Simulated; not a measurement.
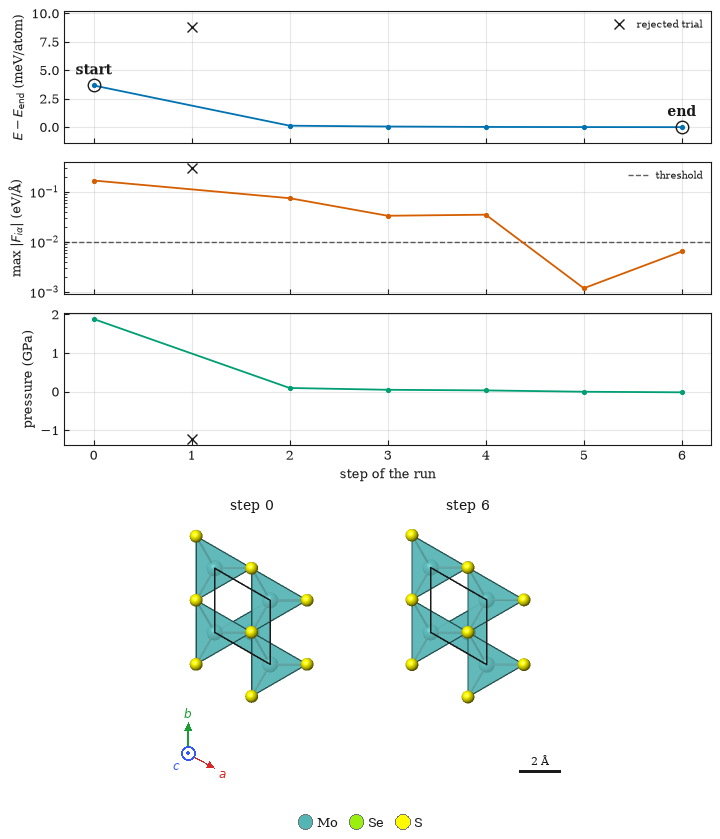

First and last geometry of a relaxation of crystalline Mo2SeS3 (built on the database structure type), with the history of the run. Style: polyhedral. Shown: the cell of the calculation, along the c axis.

Theory: DFT, r2SCAN+rVV10, plane waves, PAW.

Input
```yaml
crystal:
  lattice:
    - [3.171478088, 0.0, 0.0]
    - [-1.585739044, 2.7465805918, 0.0]
    - [0.0, 0.0, 34.3987573754]
  atoms:
    - { symbol: Mo, position: [0.6666666667, 0.3333333333, 0.0984567585] }
    - { symbol: Mo, position: [0.6666666667, 0.3333333333, 0.4682635277] }
    - { symbol: Mo, position: [0.0, 0.0, 0.2807142429] }
    - { symbol: Mo, position: [0.0, 0.0, 0.655481488] }
    - { symbol: Se, position: [0.0, 0.0, 0.4188158815] }
    - { symbol: Se, position: [0.0, 0.0, 0.5177117458] }
    - { symbol: S, position: [0.6666666667, 0.3333333333, 0.3257601954] }
    - { symbol: S, position: [0.6666666667, 0.3333333333, 0.7004669643] }
    - { symbol: S, position: [0.0, 0.0, 0.0534668566] }
    - { symbol: S, position: [0.0, 0.0, 0.1434881086] }
    - { symbol: S, position: [0.6666666667, 0.3333333333, 0.2356928333] }
    - { symbol: S, position: [0.6666666667, 0.3333333333, 0.6104294074] }
kpoints:
  mp_grid: { grid: [12, 12, 2] }
hamiltonian:
  xc: r2scan
  dispersion: rvv10
scf:
  occupations: { method: fermi_dirac, width: 0.03 }
relax:
  f_tol: 0.01
  cell: {}
  max_steps: 120
```

Run as
```bash
dft run input.yaml --threads 4 --pin off --max-ram 4608MiB --backend cpu --events-out ev --progress --plain --runs-dir out
```

> Did the run converge, and what did it change?

The run was cut off at its time limit before it had confirmed the relaxation, so the last structure need not be the relaxed one. The energy falls by 3.7 meV per atom in 5 accepted moves (6 points after the start). The largest force component goes from 0.17 to 0.0065 eV/Å. The pressure goes from 1.88 to −0.02 GPa. The line search rejected the trial step at point 1 of the run, counted from 0. S8 moves most relative to the cell: 0.037 Å along +c. Largest moves by element: S 0.037 Å, Mo 0.026 Å, Se 0.012 Å. The volume changes by +1.2 %, with a = b 3.171 → 3.204 Å (+1.0 %), c 34.399 → 34.126 Å (−0.8 %). Some distances before and after: Mo1–S10 2.398 → 2.411 Å, Mo2–Se5 2.499 → 2.508 Å. The space group stays P3m1 (No. 156).

Time and hardware: the r2SCAN+rVV10 relaxation behind this (12 atoms in its input) was stopped at its time limit after 7.6 min of wall time on 4 threads of Arm Neoverse V1, with a peak memory of 2 GiB. The host was shared, and the program was a development build.
